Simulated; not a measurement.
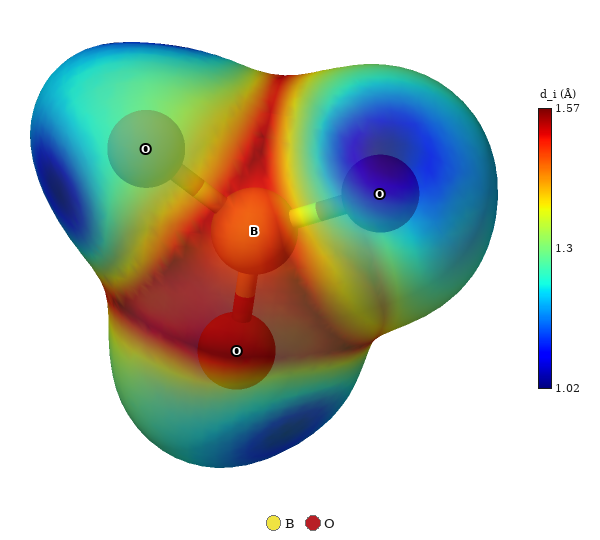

Hirshfeld surface computed for one BO3 unit (covalently bonded non-metal atoms) in ScBO3 in space group R-3c, coloured by d_i.

The surface is where the fragment's share of the procrystal density (the sum of the densities of spherically averaged neutral Hartree-Fock atoms) equals one half. d_i and d_e are the distances from the surface to the nearest nucleus inside and outside.

Source of the atomic positions: a calculation's input that goes back to an entry of the Crystallography Open Database (an earlier step may have relaxed or displaced it).

```yaml
crystal:
  lattice:
    - [4.79250, 0.00000, 0.00000]
    - [-2.39625, 4.15043, 0.00000]
    - [0.00000, 0.00000, 15.46316]
  atoms:
    - { symbol: Sc, position: [0.00000, 0.00000, 0.50000] }
    - { symbol: Sc, position: [0.66667, 0.33333, 0.33333] }
    - { symbol: B, position: [0.33333, 0.66667, 0.41667] }
    - { symbol: B, position: [0.00000, 0.00000, 0.25000] }
    - { symbol: O, position: [0.04400, 0.66667, 0.41667] }
    - { symbol: O, position: [0.33333, 0.37733, 0.41667] }
    - { symbol: O, position: [0.62267, 0.95600, 0.41667] }
    - { symbol: O, position: [0.28934, 0.00000, 0.25000] }
    - { symbol: O, position: [0.00000, 0.28934, 0.25000] }
    - { symbol: O, position: [0.71066, 0.71066, 0.25000] }
    - { symbol: Sc, position: [0.66667, 0.33333, 0.83333] }
    - { symbol: Sc, position: [0.33333, 0.66667, 0.66667] }
    - { symbol: B, position: [0.00000, 0.00000, 0.75000] }
    - { symbol: B, position: [0.66667, 0.33333, 0.58333] }
    - { symbol: O, position: [0.71066, 0.00000, 0.75000] }
    - { symbol: O, position: [0.00000, 0.71066, 0.75000] }
    - { symbol: O, position: [0.28934, 0.28934, 0.75000] }
    - { symbol: O, position: [0.95600, 0.33333, 0.58333] }
    - { symbol: O, position: [0.66667, 0.62267, 0.58333] }
    - { symbol: O, position: [0.37733, 0.04400, 0.58333] }
    - { symbol: Sc, position: [0.33333, 0.66667, 0.16667] }
    - { symbol: Sc, position: [0.00000, 0.00000, 0.00000] }
    - { symbol: B, position: [0.66667, 0.33333, 0.08333] }
    - { symbol: B, position: [0.33333, 0.66667, 0.91667] }
    - { symbol: O, position: [0.37733, 0.33333, 0.08333] }
    - { symbol: O, position: [0.66667, 0.04400, 0.08333] }
    - { symbol: O, position: [0.95600, 0.62267, 0.08333] }
    - { symbol: O, position: [0.62267, 0.66667, 0.91667] }
    - { symbol: O, position: [0.33333, 0.95600, 0.91667] }
    - { symbol: O, position: [0.04400, 0.37733, 0.91667] }
```

### What is the shortest distance from the fragment to an atom outside it?

O–Sc, 2.14 Å.

### How is the surface shared among contacts (nearest atom inside ··· nearest atom outside)?

O···Sc 56 %, O···O 28 %, B···O 11 %, O···B 4.5 %. The surface faces 15 neighbours with more than 2 % of its area each: 9 O + 6 Sc.

### Give the size and shape of the surface.

It encloses about 28.9 Å³, has an area of about 50 Å² and a globularity of 0.91 (1 for a sphere).

The PBE single point behind this (10 atoms in its input) took 56 s of wall time on 2 threads of Arm Neoverse V2. Launch command: `dft run input.yaml --threads 2 --pin off --max-ram 5120MiB --backend cpu --events-out ev --progress --plain --runs-dir out`. The host was shared with other jobs. The program was a development build.
